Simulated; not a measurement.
Run report: Hf$_{3}$N$_{2}$, single-point calculation (part 1 of 2)

System: Hf$_{3}$N$_{2}$ (slab, 20 atoms in the cell).
Method: DFT PBE, scalar-relativistic, plane waves, PAW, no spin polarisation.

The structure derives from a Materials Project entry. It belongs to a series of runs on one base structure; here: (1 0 1) slab cut from the bulk. Figures and captions count atoms from 1; the log counts them from 0 in places.

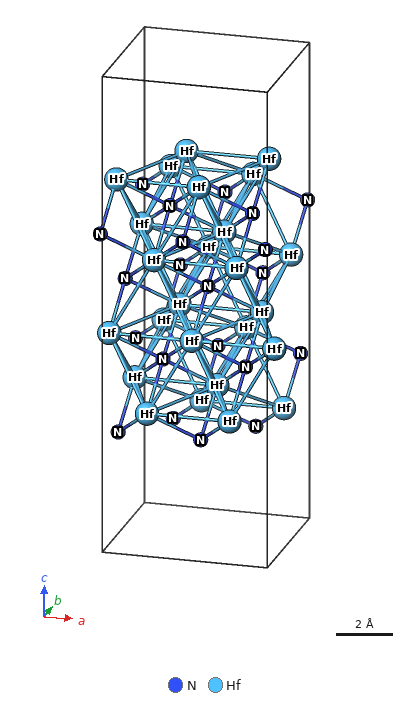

Fig. 1: The input geometry (ball-and-stick view of the 2 × 1 repeat of the cell, with the vacuum cut short, seen slightly off an axis). An atom can appear more than once, as a periodic image.

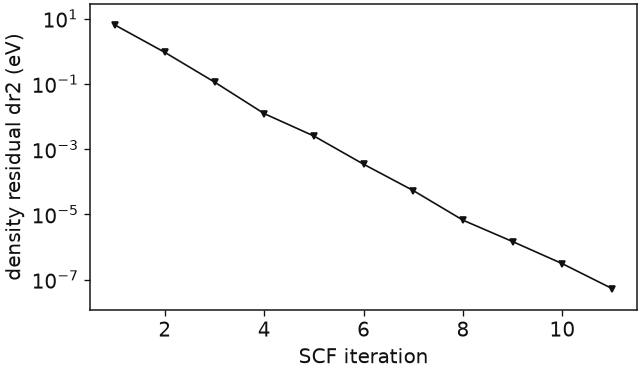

Fig. 2: Convergence of the self-consistent field: density residual dr2 against the SCF iteration. The residual falls at every step.

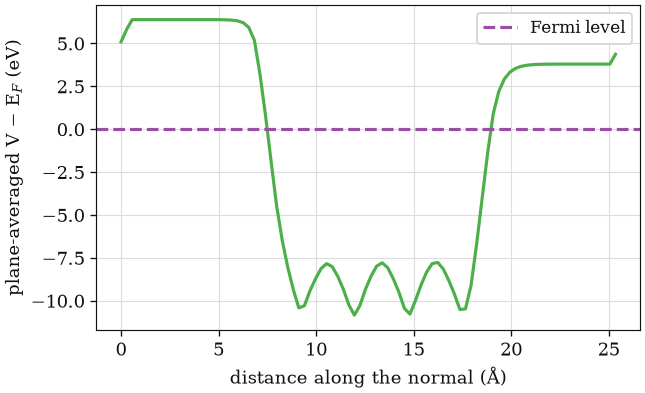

Fig. 3: Plane average of the electrostatic potential energy of an electron across the cell, from the Fermi level. The vacuum level lies 3.79 eV above the Fermi level on the upper side and 6.38 eV on the lower.

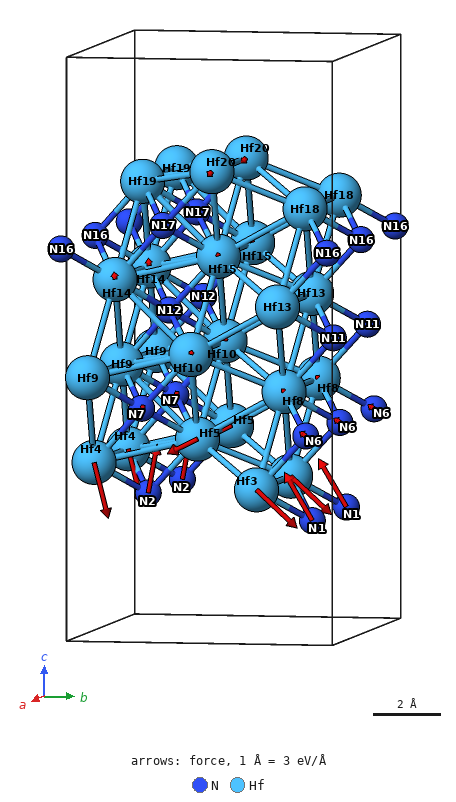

Fig. 4: Forces on the atoms as red arrows (ball-and-stick view of the 2 × 1 repeat of the cell, with the vacuum cut short, seen slightly off an axis; atoms are numbered from 1 in the order of the input); the smallest are left out. The largest act on Hf4 (5.29 eV/Å); Hf3 (5.16 eV/Å); N1 (5.11 eV/Å); N2 (4.62 eV/Å), among others. The geometry is not a stationary point of this energy.

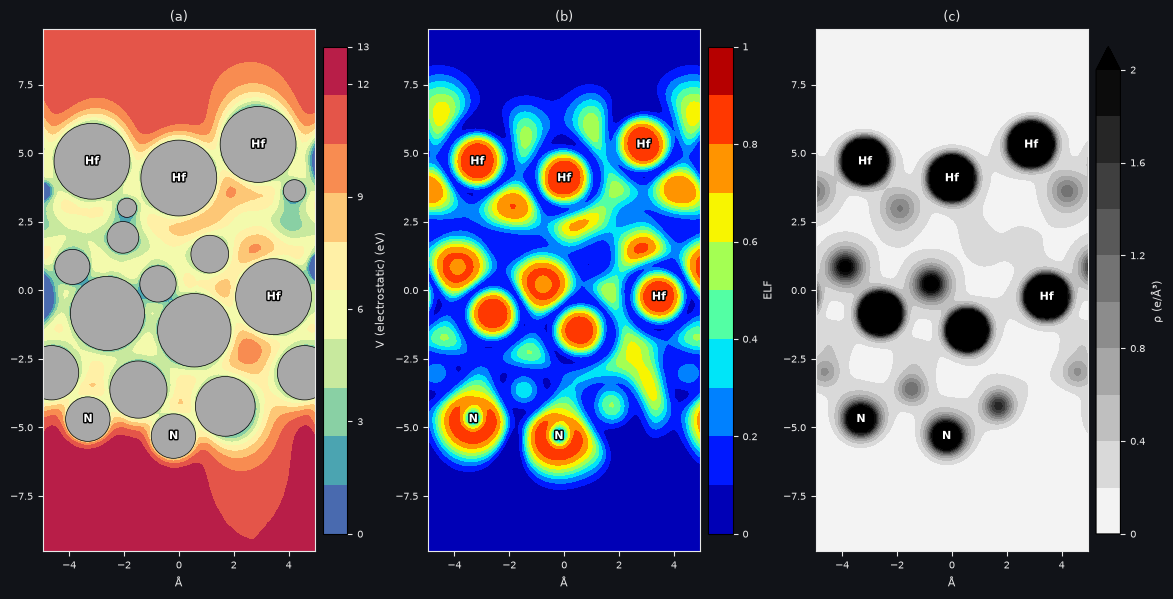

Fig. 5: (a) electrostatic potential energy of an electron; (b) electron localisation function; (c) valence pseudo-density on the (110) plane of the calculation cell, a cut from vacuum to vacuum. Grey discs, where drawn, cover atomic cores. Atoms in the plane: N and Hf. Hf–Hf (3.14 Å): the density is about 0.21 e/Å³ at the midpoint; the ELF is about 0.30 at the midpoint; no localised pair between them. Hf–Hf (3.22 Å): ρ is about 0.19 e/Å³ halfway; the ELF is about 0.25 at the midpoint; no localised pair between them. The density dies away to nearly zero in the vacuum. The strong features right at Hf lie inside the PAW spheres (semicore, d or f shells) and say nothing about bonding. The fields are those of the smooth PAW valence density.

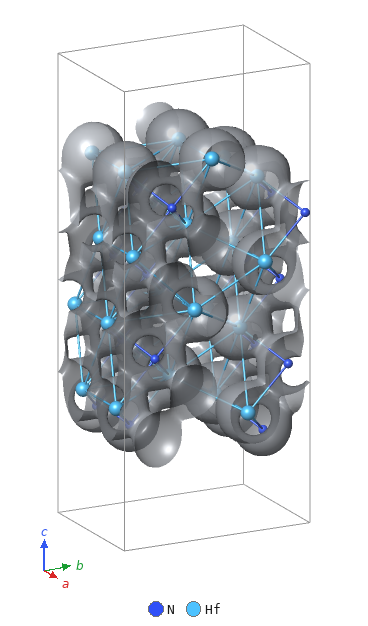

Fig. 6: Isosurface of the valence charge density (pseudo) at 0.3 e/Å³ (grey), seen slightly off an axis. Sticks mark near contacts. At this value the density is joined into chains; it holds about 90 % of the electrons treated as valence (semicore included). It is pinched off along the Hf–Hf (3.14 Å) and Hf–Hf (3.22 Å) contacts. On the grid the lowest density along these lines, outside the cores, is 0.49 e/Å³ (Hf–N, 2.27 Å), 0.21 e/Å³ (Hf–Hf, 3.14 Å) and 0.16 e/Å³ (Hf–Hf, 3.22 Å).

The input that produced these results follows, with the program's output.

Input file:
```yaml
crystal:
  lattice:
    - [3.2260730539, 0.0, 0.0]
    - [-1.613036527, 7.849287447, 0.0]
    - [0.0, 0.0, 25.6310738307]
  atoms:
    - { symbol: "N", position: [0.4254393958, 0.8508787915, 0.2926135694] }
    - { symbol: "N", position: [0.0956759375, 0.1913518751, 0.3167474841] }
    - { symbol: Hf, position: [0.8475532125, 0.6951064249, 0.3349064782] }
    - { symbol: Hf, position: [0.5211153333, 0.0422306666, 0.3587970086] }
    - { symbol: Hf, position: [0.1946774541, 0.3893549083, 0.3826875391] }
    - { symbol: "N", position: [0.9465547291, 0.8931094581, 0.4008465332] }
    - { symbol: "N", position: [0.6167912709, 0.2335825417, 0.4249804479] }
    - { symbol: Hf, position: [0.3686685458, 0.7373370916, 0.443139442] }
    - { symbol: Hf, position: [0.0422306666, 0.0844613332, 0.4670299725] }
    - { symbol: Hf, position: [0.7157927875, 0.4315855749, 0.490920503] }
    - { symbol: "N", position: [0.4676700624, 0.9353401248, 0.509079497] }
    - { symbol: "N", position: [0.1379066042, 0.2758132083, 0.5332134118] }
    - { symbol: Hf, position: [0.8897838791, 0.7795677582, 0.5513724059] }
    - { symbol: Hf, position: [0.5633459999, 0.1266919999, 0.5752629363] }
    - { symbol: Hf, position: [0.2369081208, 0.4738162415, 0.5991534668] }
    - { symbol: "N", position: [0.9887853957, 0.9775707914, 0.6173124609] }
    - { symbol: "N", position: [0.6590219375, 0.318043875, 0.6414463756] }
    - { symbol: Hf, position: [0.4108992124, 0.8217984248, 0.6596053697] }
    - { symbol: Hf, position: [0.0844613332, 0.1689226665, 0.6834959002] }
    - { symbol: Hf, position: [0.7580234541, 0.5160469082, 0.7073864306] }
basis:
  ecutwfc: 420
kpoints:
  mp_grid: { grid: [11, 5, 1] }
hamiltonian:
  xc: pbe
scf:
  occupations: { method: gaussian, width: 0.1 }
output:
  forces: true
  eigenvalues: true
  write_density: true
  write_potential: true
  elf: true
  volumetric_format: npy
efield:
  axis: 3
  dipole_correction: true
  ramp_width: 0.04
```

Run as:
```bash
dft run input.yaml --threads 4 --pin off --max-ram 9216MiB --backend cpu --events-out ev --progress --plain --runs-dir out
```

Log:
```
Warning: crystal.symmetry: narrowed to the stabiliser of the k-point mesh — unitary ops 2 → 1; excluded 1 operation that carries a point of the 11×5×1 mesh (shift [0, 0, 0]) off the mesh (the run samples exactly the mesh kpoints.mp_grid names, as under crystal.symmetry.detect: false, and its converged state has the mesh's symmetry, not the crystal's; ε∞, the Born charges and the force constants of a linear response (`dielectric:` by the response, `phonons.method: dfpt`) are averaged over those of the crystal's operations that the state keeps within a tolerance, where `mesh_tensors`, `unaveraged_element` or `gamma_mean_max_change_ev_ang2` stands beside them; a row that `dielectric.field_direction` solves alone is averaged likewise, with nothing beside; a Γ-centred mesh of equal divisions is mapped onto itself by every operation and keeps the whole group, as does a half-shifted one under kpoints.further_shifts: images)
Engine: dft, aarch64-unknown-linux-gnu
Pseudopotentials: kind: paw
Pseudopotential: N, paw, valence charge 5, recommended cutoff 420 eV (normal), N.paw
Pseudopotential: Hf, paw, valence charge 26, recommended cutoff 420 eV (normal), Hf.paw
Functional definition: PBE
  parameter kappa = 0.804
  parameter beta = 0.06672455060314922
  exchange = pbe_x(kappa = kappa, mu = beta*pi^2/3)
  correlation = pbe_c(beta = beta)
Crystal: 20 atoms, lattice volume = 649.040 Å³
Basis set: ecut = 420 eV, 12755 PW (Γ), exchange–correlation on 48×108×360 points (8 copies of the dense FFT grid, shifted against one another)
Bands: 212, of which v1, the nominal top of the filled ones, is band 176 counted from 1 (175 counted from 0)
Symmetry: 1 space group operations
k-points: 28 of 55 (time reversal used)
Non-local potential: N, projectors of the file, l = 0: 2, l = 1: 2, l = 2: 1
Non-local potential: Hf, projectors of the file, l = 0: 3, l = 1: 2, l = 2: 2, l = 3: 3
PAW form: soft (Blöchl's): semilocal exchange-correlation on the pseudo side does not see the compensation charge
PAW one-centre angular grid: N, 110 points (default); XC on 64 Gauss nodes
PAW one-centre angular grid: Hf, 590 points (default); XC on 64 Gauss nodes
Initial density: superposition of atomic densities (neutral atoms: chi_scale 0, normalization atom), corrected by the library's trained network
Initial wavefunctions: pseudopotential atomic-orbital guess
Functional: x = pbe(κ = 0.804, μ = 0.2195149727645171), c = pbe(β = 0.06672455060314922)
SCF iter   1: F=—  HF=-191745.690060 eV  |F-HF|=—  |Δ(HF+E_count)|=         —  Δρ=8.54e-3  dr2=6.28e0  ethr=1.77e-3  p=0.271 e·Å  D=7.55e-2 V/Å  ΔV_dip=-1.94 eV  dr2_dipole=1.39e0  V_vac-E_F(+/−)=4.72/6.65 eV  ⟨swp⟩=6.0  Hψ=21485  notcnv=0  defer=172
efield: sawtooth ramp at fractional position 0.9800 (placed from the atoms, in the widest stretch of the axis that holds none; the zero of the levels goes with the place), width 0.0400; the density the first Hamiltonian is built on has a dipole p = 0.271 e·Å; the dipole correction subtracts the counter field D = 7.55e-2 V/Å, which shifts the + side's vacuum level by -1.94 eV against the − side's; the planar-averaged density in the ramp window peaks in size at 3.4e-5 e/Å³
preconditioner: auto → LDOS  [metal: Δε(μ)=0.006 eV  Ē_g=17.296 eV  σ=0.100 eV  W_gap=0.03  n_scr=170 (ndim 8)  ℏωp=26.4 eV  f_vac=0.511  D(μ)=10.28/eV (n_scr^D=48)  β→1.0]
SCF iter   2: F=—  HF=-191745.461881 eV  |F-HF|=—  |Δ(HF+E_count)|=   2.28e-1  Δρ=5.99e-3  dr2=9.19e-1  ethr=1.77e-3  p=0.365 e·Å  D=1.02e-1 V/Å  ΔV_dip=-2.61 eV  dr2_dipole=8.35e-2  V_vac-E_F(+/−)=3.77/6.37 eV  ⟨swp⟩=2.0  Hψ=7169  notcnv=0  defer=781
SCF iter   3: F=—  HF=-191745.393199 eV  |F-HF|=—  |Δ(HF+E_count)|=   6.87e-2  Δρ=1.94e-3  dr2=1.13e-1  ethr=2.61e-4  p=0.338 e·Å  D=9.43e-2 V/Å  ΔV_dip=-2.42 eV  dr2_dipole=2.93e-2  V_vac-E_F(+/−)=3.95/6.37 eV  ⟨swp⟩=2.2  Hψ=9345  notcnv=0  defer=781
SCF iter   4: F=—  HF=-191745.384870 eV  |F-HF|=—  |Δ(HF+E_count)|=   8.33e-3  Δρ=6.64e-4  dr2=1.22e-2  ethr=3.22e-5  p=0.355 e·Å  D=9.90e-2 V/Å  ΔV_dip=-2.54 eV  dr2_dipole=5.78e-4  V_vac-E_F(+/−)=3.86/6.40 eV  ⟨swp⟩=3.0  Hψ=6485  notcnv=0  defer=781
SCF iter   5: F=—  HF=-191745.384416 eV  |F-HF|=—  |Δ(HF+E_count)|=   4.54e-4  Δρ=4.02e-4  dr2=2.51e-3  ethr=3.47e-6  p=0.359 e·Å  D=1.00e-1 V/Å  ΔV_dip=-2.57 eV  dr2_dipole=4.90e-5  V_vac-E_F(+/−)=3.81/6.38 eV  ⟨swp⟩=3.0  Hψ=9749  notcnv=0  defer=781
SCF iter   6: F=—  HF=-191745.384248 eV  |F-HF|=—  |Δ(HF+E_count)|=   1.68e-4  Δρ=1.33e-4  dr2=3.43e-4  ethr=7.13e-7  p=0.361 e·Å  D=1.01e-1 V/Å  ΔV_dip=-2.58 eV  dr2_dipole=2.82e-6  V_vac-E_F(+/−)=3.80/6.38 eV  ⟨swp⟩=2.0  Hψ=8468  notcnv=0  defer=781
SCF iter   7: F=—  HF=-191745.384273 eV  |F-HF|=—  |Δ(HF+E_count)|=   2.50e-5  Δρ=6.38e-5  dr2=5.34e-5  ethr=9.75e-8  p=0.362 e·Å  D=1.01e-1 V/Å  ΔV_dip=-2.59 eV  dr2_dipole=1.07e-6  V_vac-E_F(+/−)=3.80/6.38 eV  ⟨swp⟩=2.1  Hψ=9308  notcnv=0  defer=781
SCF iter   8: F=—  HF=-191745.384612 eV  |F-HF|=—  |Δ(HF+E_count)|=   3.39e-4  Δρ=2.32e-5  dr2=6.62e-6  ethr=1.52e-8  p=0.362 e·Å  D=1.01e-1 V/Å  ΔV_dip=-2.59 eV  dr2_dipole=3.13e-7  V_vac-E_F(+/−)=3.79/6.38 eV  ⟨swp⟩=3.0  Hψ=10958  notcnv=0  defer=781
SCF iter   9: F=—  HF=-191745.384613 eV  |F-HF|=—  |Δ(HF+E_count)|=   6.80e-7  Δρ=1.14e-5  dr2=1.46e-6  ethr=1.88e-9  p=0.363 e·Å  D=1.01e-1 V/Å  ΔV_dip=-2.59 eV  dr2_dipole=6.25e-9  V_vac-E_F(+/−)=3.79/6.38 eV  ⟨swp⟩=3.0  Hψ=10832  notcnv=0  defer=781
SCF iter  10: F=—  HF=-191745.384614 eV  |F-HF|=—  |Δ(HF+E_count)|=   4.78e-7  Δρ=4.44e-6  dr2=3.07e-7  ethr=4.16e-10  p=0.363 e·Å  D=1.01e-1 V/Å  ΔV_dip=-2.59 eV  dr2_dipole=2.16e-8  V_vac-E_F(+/−)=3.79/6.38 eV  ⟨swp⟩=2.6  Hψ=10211  notcnv=0  defer=781
SCF iter  11: F=-191745.384614 eV  HF=-191745.384614 eV  |F-HF|=1.49e-8  |Δ(HF+E_count)|=   1.54e-7  Δρ=1.93e-6  dr2=5.31e-8  ethr=2.84e-11  p=0.363 e·Å  D=1.01e-1 V/Å  ΔV_dip=-2.59 eV  dr2_dipole=6.81e-10  V_vac-E_F(+/−)=3.79/6.38 eV  ⟨swp⟩=22.7  Hψ=69227  notcnv=0
SCF 1 converged in 11 iterations: F = -191745.384614 eV  dr2 = 5.31e-8
  greatest PAW one-centre occupation: 0.999 electrons in one spin orbital (limit 2), on the Hf atom at site 3 (counted from 0), in its partial waves of l = 0
WARN: The output density's exchange-correlation potential varies sharply where the density is thin. Do not read a vacuum level from v_tot or v_xc, or from such a field of the output density. On a cell that repeats whose density bears no net charge and no dipole along the vacuum's axis use v_es (v_loc + v_h of the components); under efield.dipole_correction with no amplitude use v_es + v_field, which holds any external_charges[].barrier, or the levels of the report's work_function block, which leave it out; under a non-zero efield.amplitude the vacuum is tilted and has no level; on a cell that repeats and bears such a dipole with no correction it is tilted too, and efield.dipole_correction with no amplitude gives each side of its ramp a level where efield: is served; in a cell that repeats whose density bears a net charge (total_charge, or a fill off its count) it is curved and has none; of a slab under crystal.periodic whose density bears no net charge use v_es, which has a level on each side, short of where the two are joined; of another it falls or rises all the way out and has none; of a slab beside external_charges read slab_vacuum_level instead, which it has where they leave it neutral. The grid or the basis barely resolves most such structure, and the values can differ between equally converged runs; as a rule a tighter scf.convergence.dr2_threshold does not remove it. Where the density itself ripples (under the LDA too) a higher basis.ecutwfc lessens it. The files hold the spikes' plane waves up to the density's cutoff. Files: v_tot_of_output_density and the like, and their columns of v_z.tsv (output.write_potential); v_xc_of_output_density and the like, and their columns of v_comp_z.tsv (output.write_potential_components). Measured: with its Gaussian average of σ = 0.25 Å subtracted twice, the exchange-correlation potential is over 0.1 eV at 25 of the grid points where the equally averaged density (valence and model cores) is under 1e-3 e/Å³, and 0.266 eV at the most among them, at an averaged density of 4.0e-7 e/Å³. The input density's (outcome.potential() and, of a run that writes arrays, v_tot and v_xc) is over 0.1 eV, so measured, at 39 points of its own thin density, 0.126 eV at the most. See output.write_potential in the manual, Limitations
SCF converged after 11 iterations
Free energy (F): -191745.384614 eV
Harris-Foulkes:  -191745.384614 eV  (|F-HF|=1.49e-8)
Internal energy: -191745.334364 eV  (E = F + TS)
E sigma→0 (E₀):  -191745.359489 eV
Entropy (-TS):   -0.050250 eV (-2.513 meV/atom)
Fermi energy:    6.397477 eV
Dipole field:    D = 0.101049 V/Å  (p = 0.362446 e·Å, saw-weighted, corrected)
Work function:   Φ+ = 3.7935 eV   Φ− = 6.3836 eV
Levels:          The Fermi level and band energies are counted from a zero that moves with the ramp; work functions are not
```

The PBE single point behind this (20 atoms in its input) took 7.4 min of wall time on 4 threads of Arm Neoverse N1, with a peak memory of 4.4 GiB. The host was shared, so the time is rough. The program was a development build.
